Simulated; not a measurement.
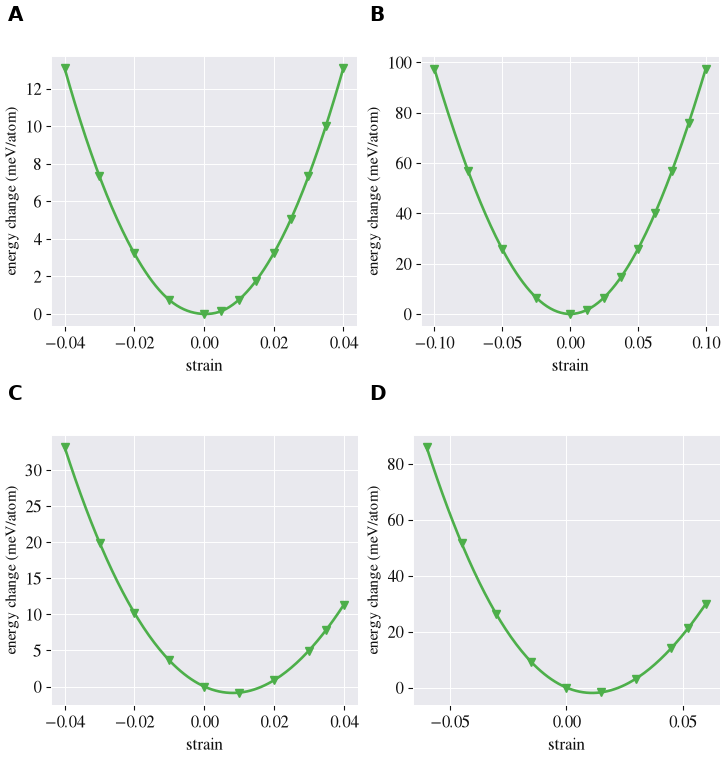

Each panel shows the energy change against strain for one of these solids: AlRu, Pm-3m (No. 221), 13.4 Å³/atom, strain pattern [0, 0, 1, 0, 0, 0]; BN, F-43m (No. 216), 6.0 Å³/atom, strain pattern [0, 0, 0, 0, 1, 0]; Ge, Fd-3m (No. 227), 22.6 Å³/atom, strain pattern [1, -1, 0, 0, 0, 0]; Ta, Im-3m (No. 229), 18.0 Å³/atom, strain pattern [1, 0, 0, 0, 0, 0].

How it was computed, with an electronic-structure code: homogeneous strain of a crystal along one Voigt pattern with engineering shear, fractional coordinates fixed, by plane-wave density functional theory with PAW datasets, free energies less that of the undisturbed cell, pressure positive in compression; scalar-relativistic. Level: PBE, no spin polarisation.

Question: Match the panels to the solids.

Answer: A is BN (energy change from 0.00 meV/atom to 13.08 meV/atom); B is Ge (energy change from 0.00 meV/atom to 97.52 meV/atom); C is AlRu (energy change from −0.85 meV/atom to 33.13 meV/atom); D is Ta (energy change from −1.72 meV/atom to 85.86 meV/atom).

For AlRu, limits of the calculation: reference crystal is not relaxed.

For BN, limits of the calculation: reference crystal is not relaxed.

For Ge, limits of the calculation: reference crystal is not relaxed.

For Ta, limits of the calculation: reference crystal is not relaxed.

Run times: 38 of the runs behind this (PBE single point) needed 0.98 to 20 s of wall time each (median 5.1 s), on one thread of various AMD EPYC and Intel Xeon processors. Launch command: `dft run input.yaml --threads 1 --pin off --max-ram 2560MiB --backend cpu --events-out ev --progress --plain --runs-dir out`. The hosts were shared with other jobs. The program was a development build.
